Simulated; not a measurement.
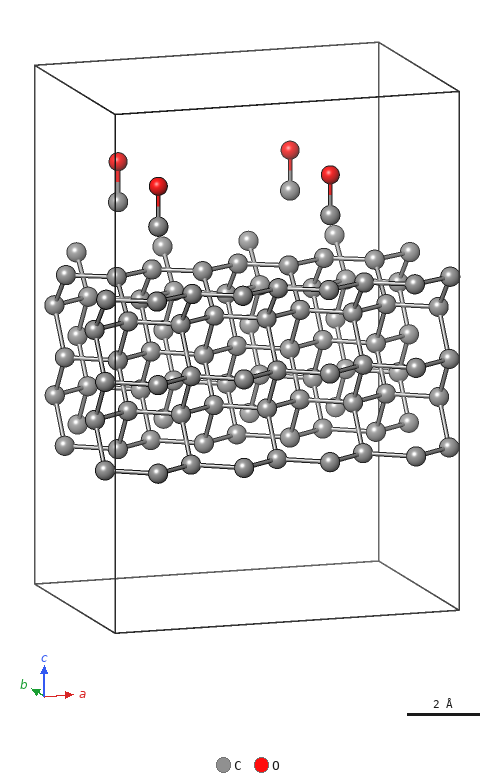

The structure as given in the input (ball-and-stick view of the 2 × 2 repeat of the cell, with the vacuum cut short, seen slightly off an axis). An atom can appear more than once, as a periodic image. Near neighbours in the periodic cell (some may lie outside the picture): C has 3 C at 1.44 to 1.55 Å; C has 4 C at 1.48 to 1.60 Å; C has 1 O at 1.15 Å; O has 1 C at 1.15 Å.

# Run report: C$_{21}$O, geometry relaxation (part 1 of 3)

C$_{21}$O (slab, 22 atoms in the cell), computed with DFT PBE, scalar-relativistic, plane waves, PAW, PAW set soft_1, no spin polarisation.

The structure derives from an entry of the Crystallography Open Database. The input holds or restrains some coordinates.

## What the program printed
```
Engine: dft, aarch64-unknown-linux-gnu
Pseudopotentials: kind: paw
Pseudopotential: C, paw, valence charge 4, recommended cutoff 420 eV (normal), [file]
Pseudopotential: O, paw, valence charge 6, recommended cutoff 420 eV (normal), [file]
Functional definition: PBE
  parameter kappa = 0.804
  parameter beta = 0.06672455060314922
  exchange = pbe_x(kappa = kappa, mu = beta*pi^2/3)
  correlation = pbe_c(beta = beta)
Crystal: 22 atoms, lattice volume = 388.376 Å³
Basis set: ecut = 420 eV, 7573 PW (Γ), exchange–correlation on 72×48×288 points (8 copies of the dense FFT grid, shifted against one another)
Bands: 67, of which v1, the nominal top of the filled ones, is band 45 counted from 1 (44 counted from 0)
Symmetry: 1 space group operations
Space group: P1 (ITA 1), of the structure as read, at distance tolerance 7.3e-5 Å
k-points: 21 of 40 (time reversal used)
Non-local potential: C, projectors of the file, l = 0: 2, l = 1: 2, l = 2: 1
Non-local potential: O, projectors of the file, l = 0: 2, l = 1: 2, l = 2: 1
PAW form: soft (Blöchl's): semilocal exchange-correlation on the pseudo side does not see the compensation charge
PAW one-centre angular grid: C, 110 points (default); XC on 64 Gauss nodes
PAW one-centre angular grid: O, 110 points (default); XC on 64 Gauss nodes
Initial density: superposition of atomic densities (neutral atoms: chi_scale 0, normalization atom)
Initial wavefunctions: pseudopotential atomic-orbital guess
Functional: x = pbe(κ = 0.804, μ = 0.2195149727645171), c = pbe(β = 0.06672455060314922)
SCF iter   1: F=—  HF=-5826.166637 eV  |F-HF|=—  |Δ(HF+E_count)|=         —  Δρ=7.94e-2  dr2=2.09e1  ethr=3.10e-3  p=0.000 e·Å  D=1.78e-7 V/Å  ΔV_dip=-0.00 eV  dr2_dipole=7.97e-3  V_vac-E_F(+/−)=8.31/8.31 eV  ⟨swp⟩=7.6  Hψ=8494  notcnv=0  defer=173
efield: sawtooth ramp at fractional position 0.8462 (placed from the atoms, in the widest stretch of the axis that holds none; the zero of the levels goes with the place), width 0.0400; the density the first Hamiltonian is built on has a dipole p = 0.000 e·Å; the dipole correction subtracts the counter field D = 1.78e-7 V/Å, which shifts the + side's vacuum level by -0.00 eV against the − side's; the planar-averaged density in the ramp window peaks in size at 3.5e-7 e/Å³
preconditioner: auto → LDOS  [metal: Δε(μ)=0.033 eV  Ē_g=15.567 eV  σ=0.050 eV  W_gap=0.33  n_scr=54 (ndim 8)  ℏωp=17.9 eV  f_vac=0.553  D(μ)=5.26/eV (n_scr^D=24)  β→1.0]
SCF iter   2: F=—  HF=-5820.038044 eV  |F-HF|=—  |Δ(HF+E_count)|=    6.13e0  Δρ=3.32e-2  dr2=4.09e0  ethr=3.10e-3  p=0.158 e·Å  D=7.38e-2 V/Å  ΔV_dip=-1.59 eV  dr2_dipole=2.13e-1  V_vac-E_F(+/−)=4.86/6.44 eV  ⟨swp⟩=5.0  Hψ=3800  notcnv=0  defer=341
SCF iter   3: F=—  HF=-5819.602180 eV  |F-HF|=—  |Δ(HF+E_count)|=   4.36e-1  Δρ=2.04e-2  dr2=1.90e0  ethr=3.10e-3  p=0.118 e·Å  D=5.50e-2 V/Å  ΔV_dip=-1.18 eV  dr2_dipole=9.18e-3  V_vac-E_F(+/−)=5.26/6.45 eV  ⟨swp⟩=4.0  Hψ=3249  notcnv=0  defer=344
SCF iter   4: F=—  HF=-5819.278527 eV  |F-HF|=—  |Δ(HF+E_count)|=   3.24e-1  Δρ=3.26e-3  dr2=6.04e-2  ethr=2.11e-3  p=0.072 e·Å  D=3.35e-2 V/Å  ΔV_dip=-0.72 eV  dr2_dipole=8.76e-5  V_vac-E_F(+/−)=5.66/6.38 eV  ⟨swp⟩=2.6  Hψ=2474  notcnv=0  defer=344
SCF iter   5: F=—  HF=-5819.268665 eV  |F-HF|=—  |Δ(HF+E_count)|=   9.86e-3  Δρ=1.13e-3  dr2=7.75e-3  ethr=6.71e-5  p=0.065 e·Å  D=3.02e-2 V/Å  ΔV_dip=-0.65 eV  dr2_dipole=2.47e-5  V_vac-E_F(+/−)=5.59/6.24 eV  ⟨swp⟩=2.0  Hψ=2398  notcnv=0  defer=344
SCF iter   6: F=—  HF=-5819.268894 eV  |F-HF|=—  |Δ(HF+E_count)|=   2.29e-4  Δρ=4.23e-4  dr2=2.41e-3  ethr=8.61e-6  p=0.056 e·Å  D=2.59e-2 V/Å  ΔV_dip=-0.56 eV  dr2_dipole=3.57e-4  V_vac-E_F(+/−)=5.60/6.16 eV  ⟨swp⟩=2.0  Hψ=1798  notcnv=0  defer=344
SCF iter   7: F=—  HF=-5819.268820 eV  |F-HF|=—  |Δ(HF+E_count)|=   7.37e-5  Δρ=2.24e-4  dr2=3.25e-4  ethr=2.67e-6  p=0.052 e·Å  D=2.41e-2 V/Å  ΔV_dip=-0.52 eV  dr2_dipole=2.78e-5  V_vac-E_F(+/−)=5.60/6.11 eV  ⟨swp⟩=2.8  Hψ=1722  notcnv=0  defer=344
SCF iter   8: F=—  HF=-5819.268813 eV  |F-HF|=—  |Δ(HF+E_count)|=   6.75e-6  Δρ=5.33e-5  dr2=2.52e-5  ethr=3.61e-7  p=0.050 e·Å  D=2.34e-2 V/Å  ΔV_dip=-0.50 eV  dr2_dipole=5.23e-6  V_vac-E_F(+/−)=5.59/6.10 eV  ⟨swp⟩=2.0  Hψ=2056  notcnv=0  defer=344
SCF iter   9: F=-5819.268816 eV  HF=-5819.268816 eV  |F-HF|=5.67e-7  |Δ(HF+E_count)|=   2.20e-6  Δρ=1.40e-5  dr2=1.10e-6  ethr=1.74e-8  p=0.050 e·Å  D=2.33e-2 V/Å  ΔV_dip=-0.50 eV  dr2_dipole=1.03e-7  V_vac-E_F(+/−)=5.59/6.09 eV  ⟨swp⟩=39.4  Hψ=21030  notcnv=0
SCF 1 converged in 9 iterations: F = -5819.268816 eV  dr2 = 1.10e-6
  greatest PAW one-centre occupation: 0.891 electrons in one spin orbital (limit 2), on the O atom at site 21 (counted from 0), in its partial waves of l = 0
relax step   1: F+E_penalty+E_count = -5819.26881625 eV  Δ(F+E_penalty+E_count) = +0.000e0 eV  max|allowed force component| = 3.215e-1 eV/Å  Δτ_max = 0.0000 Å  (9 SCF iters, dr2 threshold 1.56e-5 eV, accepted)
Initial density: handed on by an earlier stage of this run
Initial wavefunctions: those handed on with the density
iter 1 solved again at ethr=1.41e-4 eV; its pass at ethr=3.10e-3 eV (dr2=1.27e-1 eV) is discarded
SCF iter   1: F=—  HF=-5819.338670 eV  |F-HF|=—  |Δ(HF+E_count)|=         —  Δρ=9.41e-3  dr2=1.31e-1  ethr=1.41e-4  p=0.050 e·Å  D=2.33e-2 V/Å  ΔV_dip=-0.50 eV  dr2_dipole=1.88e-2  V_vac-E_F(+/−)=5.58/6.09 eV  ⟨swp⟩=2.0  Hψ=5985  notcnv=0  defer=312
efield: sawtooth ramp at fractional position 0.8462 (handed on by an earlier solve), width 0.0400; the density the first Hamiltonian is built on has a dipole p = 0.050 e·Å; the dipole correction subtracts the counter field D = 2.33e-2 V/Å, which shifts the + side's vacuum level by -0.50 eV against the − side's; the planar-averaged density in the ramp window peaks in size at 1.4e-7 e/Å³
preconditioner: auto → LDOS  [metal: Δε(μ)=0.042 eV  Ē_g=14.935 eV  σ=0.050 eV  W_gap=0.45  n_scr=54 (ndim 8)  ℏωp=17.9 eV  f_vac=0.567  D(μ)=4.74/eV (n_scr^D=20)  β→1.0]
SCF iter   2: F=—  HF=-5819.329649 eV  |F-HF|=—  |Δ(HF+E_count)|=   9.02e-3  Δρ=2.92e-3  dr2=2.67e-2  ethr=1.41e-4  p=0.052 e·Å  D=2.40e-2 V/Å  ΔV_dip=-0.52 eV  dr2_dipole=1.50e-3  V_vac-E_F(+/−)=5.58/6.10 eV  ⟨swp⟩=2.9  Hψ=2138  notcnv=0  defer=312
SCF iter   3: F=—  HF=-5819.327533 eV  |F-HF|=—  |Δ(HF+E_count)|=   2.12e-3  Δρ=2.30e-3  dr2=1.97e-2  ethr=2.96e-5  p=0.044 e·Å  D=2.03e-2 V/Å  ΔV_dip=-0.44 eV  dr2_dipole=1.74e-3  V_vac-E_F(+/−)=5.66/6.09 eV  ⟨swp⟩=2.4  Hψ=2129  notcnv=0  defer=312
SCF iter   4: F=—  HF=-5819.324442 eV  |F-HF|=—  |Δ(HF+E_count)|=   3.09e-3  Δρ=9.47e-4  dr2=3.19e-3  ethr=2.19e-5  p=0.048 e·Å  D=2.24e-2 V/Å  ΔV_dip=-0.48 eV  dr2_dipole=2.88e-4  V_vac-E_F(+/−)=5.61/6.10 eV  ⟨swp⟩=2.0  Hψ=1858  notcnv=0  defer=313
SCF iter   5: F=—  HF=-5819.324200 eV  |F-HF|=—  |Δ(HF+E_count)|=   2.42e-4  Δρ=2.07e-4  dr2=1.54e-4  ethr=3.54e-6  p=0.049 e·Å  D=2.29e-2 V/Å  ΔV_dip=-0.49 eV  dr2_dipole=1.46e-5  V_vac-E_F(+/−)=5.60/6.10 eV  ⟨swp⟩=2.0  Hψ=2023  notcnv=0  defer=322
iter 6 did not close the SCF: its close was put off until two iterations running show no level that it waits for move by more than its bar (scf_convergence_deferred on its scf_iter line)
SCF iter   6: F=-5819.324177 eV  HF=-5819.324179 eV  |F-HF|=1.50e-6  |Δ(HF+E_count)|=   2.07e-5  Δρ=3.12e-5  dr2=3.72e-6  ethr=7.18e-9  p=0.049 e·Å  D=2.30e-2 V/Å  ΔV_dip=-0.50 eV  dr2_dipole=4.99e-7  V_vac-E_F(+/−)=5.60/6.10 eV  ⟨swp⟩=26.6  Hψ=17104  notcnv=0
SCF iter   7: F=-5819.324180 eV  HF=-5819.324180 eV  |F-HF|=1.06e-7  |Δ(HF+E_count)|=   1.27e-6  Δρ=4.41e-6  dr2=1.23e-7  ethr=4.13e-9  p=0.050 e·Å  D=2.31e-2 V/Å  ΔV_dip=-0.50 eV  dr2_dipole=1.34e-8  V_vac-E_F(+/−)=5.60/6.10 eV  ⟨swp⟩=18.6  Hψ=13448  notcnv=0
SCF 2 converged in 7 iterations: F = -5819.324180 eV  dr2 = 1.23e-7
  greatest PAW one-centre occupation: 0.890 electrons in one spin orbital (limit 2), on the O atom at site 21 (counted from 0), in its partial waves of l = 0
relax step   2: F+E_penalty+E_count = -5819.32418022 eV  Δ(F+E_penalty+E_count) = -5.536e-2 eV  max|allowed force component| = 9.061e-1 eV/Å  Δτ_max = 0.1035 Å  (7 SCF iters, dr2 threshold 6.46e-6 eV, accepted)
SCF iter   1: F=—  HF=-5819.429983 eV  |F-HF|=—  |Δ(HF+E_count)|=         —  Δρ=1.03e-2  dr2=1.12e-1  ethr=2.04e-3  p=0.050 e·Å  D=2.31e-2 V/Å  ΔV_dip=-0.50 eV  dr2_dipole=1.36e-3  V_vac-E_F(+/−)=5.60/6.09 eV  ⟨swp⟩=5.1  Hψ=4113  notcnv=0  defer=189
efield: sawtooth ramp at fractional position 0.8462 (handed on by an earlier solve), width 0.0400; the density the first Hamiltonian is built on has a dipole p = 0.050 e·Å; the dipole correction subtracts the counter field D = 2.31e-2 V/Å, which shifts the + side's vacuum level by -0.50 eV against the − side's; the planar-averaged density in the ramp window peaks in size at 1.9e-7 e/Å³
preconditioner: auto → LDOS  [insulator: Δε(μ)=0.057 eV  Ē_g=14.976 eV  σ=0.050 eV  W_gap=0.58  n_scr=54 (ndim 8)  ℏωp=17.9 eV  f_vac=0.570  D(μ)=4.02/eV (n_scr^D=14)  ε∞_Penn≈2.4  β→1.0]
SCF iter   2: F=—  HF=-5819.414886 eV  |F-HF|=—  |Δ(HF+E_count)|=   1.51e-2  Δρ=3.28e-3  dr2=3.76e-2  ethr=1.24e-4  p=0.039 e·Å  D=1.80e-2 V/Å  ΔV_dip=-0.39 eV  dr2_dipole=9.01e-6  V_vac-E_F(+/−)=5.71/6.09 eV  ⟨swp⟩=3.0  Hψ=3335  notcnv=0  defer=338
SCF iter   3: F=—  HF=-5819.414900 eV  |F-HF|=—  |Δ(HF+E_count)|=   1.34e-5  Δρ=3.26e-3  dr2=4.37e-2  ethr=4.17e-5  p=0.033 e·Å  D=1.52e-2 V/Å  ΔV_dip=-0.33 eV  dr2_dipole=4.44e-4  V_vac-E_F(+/−)=5.77/6.09 eV  ⟨swp⟩=3.0  Hψ=2500  notcnv=0  defer=338
SCF iter   4: F=—  HF=-5819.406394 eV  |F-HF|=—  |Δ(HF+E_count)|=   8.51e-3  Δρ=3.91e-4  dr2=9.35e-4  ethr=4.17e-5  p=0.041 e·Å  D=1.93e-2 V/Å  ΔV_dip=-0.42 eV  dr2_dipole=6.46e-5  V_vac-E_F(+/−)=5.68/6.09 eV  ⟨swp⟩=2.0  Hψ=2125  notcnv=0  defer=338
SCF iter   5: F=—  HF=-5819.406224 eV  |F-HF|=—  |Δ(HF+E_count)|=   1.70e-4  Δρ=7.87e-5  dr2=4.40e-5  ethr=1.04e-6  p=0.039 e·Å  D=1.80e-2 V/Å  ΔV_dip=-0.39 eV  dr2_dipole=1.02e-6  V_vac-E_F(+/−)=5.71/6.09 eV  ⟨swp⟩=2.1  Hψ=2099  notcnv=0  defer=336
SCF iter   6: F=-5819.406217 eV  HF=-5819.406217 eV  |F-HF|=8.81e-8  |Δ(HF+E_count)|=   7.52e-6  Δρ=1.80e-5  dr2=1.18e-6  ethr=4.89e-8  p=0.039 e·Å  D=1.80e-2 V/Å  ΔV_dip=-0.39 eV  dr2_dipole=1.60e-9  V_vac-E_F(+/−)=5.71/6.09 eV  ⟨swp⟩=26.9  Hψ=18398  notcnv=0
SCF 3 converged in 6 iterations: F = -5819.406217 eV  dr2 = 1.18e-6
relax step   3: F+E_penalty+E_count = -5819.40621676 eV  Δ(F+E_penalty+E_count) = -8.204e-2 eV  max|allowed force component| = 9.547e-1 eV/Å  Δτ_max = 0.1219 Å  (6 SCF iters, dr2 threshold 5.13e-5 eV, accepted)
SCF iter   1: F=—  HF=-5819.486132 eV  |F-HF|=—  |Δ(HF+E_count)|=         —  Δρ=1.54e-2  dr2=2.42e-1  ethr=3.01e-3  p=0.039 e·Å  D=1.80e-2 V/Å  ΔV_dip=-0.39 eV  dr2_dipole=2.44e-5  V_vac-E_F(+/−)=5.70/6.09 eV  ⟨swp⟩=5.4  Hψ=4893  notcnv=0  defer=182
efield: sawtooth ramp at fractional position 0.8462 (handed on by an earlier solve), width 0.0400; the density the first Hamiltonian is built on has a dipole p = 0.039 e·Å; the dipole correction subtracts the counter field D = 1.80e-2 V/Å, which shifts the + side's vacuum level by -0.39 eV against the − side's; the planar-averaged density in the ramp window peaks in size at 2.6e-7 e/Å³
preconditioner: auto → LDOS  [insulator: Δε(μ)=0.078 eV  Ē_g=15.043 eV  σ=0.050 eV  W_gap=0.70  n_scr=54 (ndim 8)  ℏωp=17.9 eV  f_vac=0.575  D(μ)=3.41/eV (n_scr^D=10)  ε∞_Penn≈2.4  β→1.0]
SCF iter   2: F=—  HF=-5819.470370 eV  |F-HF|=—  |Δ(HF+E_count)|=   1.58e-2  Δρ=5.14e-3  dr2=9.19e-2  ethr=2.69e-4  p=-0.000 e·Å  D=-1.60e-4 V/Å  ΔV_dip=0.00 eV  dr2_dipole=1.28e-4  V_vac-E_F(+/−)=6.09/6.08 eV  ⟨swp⟩=3.0  Hψ=2819  notcnv=0  defer=352
SCF iter   3: F=—  HF=-5819.461162 eV  |F-HF|=—  |Δ(HF+E_count)|=   9.21e-3  Δρ=3.93e-3  dr2=6.34e-2  ethr=1.02e-4  p=0.006 e·Å  D=2.91e-3 V/Å  ΔV_dip=-0.06 eV  dr2_dipole=5.44e-4  V_vac-E_F(+/−)=6.02/6.09 eV  ⟨swp⟩=3.0  Hψ=2254  notcnv=0  defer=352
SCF iter   4: F=—  HF=-5819.450289 eV  |F-HF|=—  |Δ(HF+E_count)|=   1.09e-2  Δρ=1.41e-3  dr2=8.55e-3  ethr=7.04e-5  p=0.013 e·Å  D=5.98e-3 V/Å  ΔV_dip=-0.13 eV  dr2_dipole=2.14e-5  V_vac-E_F(+/−)=5.96/6.08 eV  ⟨swp⟩=2.0  Hψ=2459  notcnv=0  defer=351
SCF iter   5: F=—  HF=-5819.448461 eV  |F-HF|=—  |Δ(HF+E_count)|=   1.83e-3  Δρ=3.82e-4  dr2=5.07e-4  ethr=9.50e-6  p=0.011 e·Å  D=4.95e-3 V/Å  ΔV_dip=-0.11 eV  dr2_dipole=1.98e-8  V_vac-E_F(+/−)=5.98/6.08 eV  ⟨swp⟩=2.0  Hψ=1965  notcnv=0  defer=351
SCF iter   6: F=—  HF=-5819.448355 eV  |F-HF|=—  |Δ(HF+E_count)|=   1.06e-4  Δρ=5.74e-5  dr2=1.16e-5  ethr=5.64e-7  p=0.010 e·Å  D=4.76e-3 V/Å  ΔV_dip=-0.10 eV  dr2_dipole=1.16e-10  V_vac-E_F(+/−)=5.98/6.08 eV  ⟨swp⟩=2.0  Hψ=1972  notcnv=0  defer=351
SCF iter   7: F=-5819.448354 eV  HF=-5819.448354 eV  |F-HF|=9.86e-8  |Δ(HF+E_count)|=   3.82e-7  Δρ=1.05e-5  dr2=4.40e-7  ethr=1.29e-8  p=0.010 e·Å  D=4.72e-3 V/Å  ΔV_dip=-0.10 eV  dr2_dipole=1.76e-8  V_vac-E_F(+/−)=5.98/6.08 eV  ⟨swp⟩=27.8  Hψ=16739  notcnv=0
SCF 4 converged in 7 iterations: F = -5819.448354 eV  dr2 = 4.40e-7
  greatest PAW one-centre occupation: 0.888 electrons in one spin orbital (limit 2), on the O atom at site 21 (counted from 0), in its partial waves of l = 0
relax step   4: F+E_penalty+E_count = -5819.44835433 eV  Δ(F+E_penalty+E_count) = -4.214e-2 eV  max|allowed force component| = 8.489e-1 eV/Å  Δτ_max = 0.1962 Å  (7 SCF iters, dr2 threshold 1.00e-4 eV, accepted)
```

Run time: the PBE relaxation behind this (22 atoms in its input) took 7.4 min of wall time on 2 threads of Arm Neoverse N1, with a peak memory of 0.96 GiB. Command: `dft run input.yaml --threads 2 --pin off --max-ram 6144MiB --backend cpu --events-out ev --progress --plain --runs-dir out`. The host was shared with other jobs. The program was a development build.
